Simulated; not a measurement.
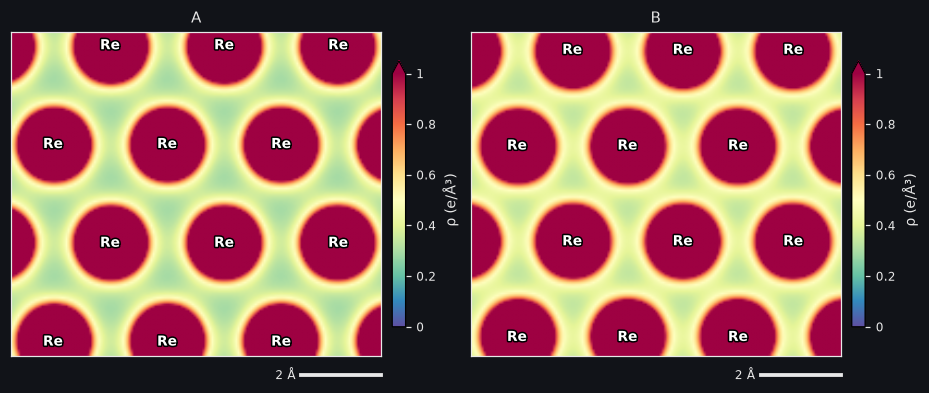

Re. The valence pseudo-density of two cells that differ in size, on the (100) plane of each (indices in the axes of the calculation cell), at one length scale and on one colour scale; one has 15.0 and the other 16.5 Å³ an atom.

These are results of an electronic-structure code, DFT PBE, scalar-relativistic, plane waves, PAW, not measurements.

Which panel shows the smaller cell, and what does the compression change?

Panel B is the smaller cell, by 9 % in volume. From the larger cell to the smaller, the shortest Re–Re contact goes from 2.86 to 2.77 Å, and the density at its midpoint from 0.37 to 0.42 e/Å³; the pressure goes from −28 to 0.0 GPa.

Timing: of two timed runs behind this, the shorter took 2.9 s of wall time and the longer 9.4 s, on one thread of Arm Neoverse V1. The hosts were shared with other jobs. The program was a development build.
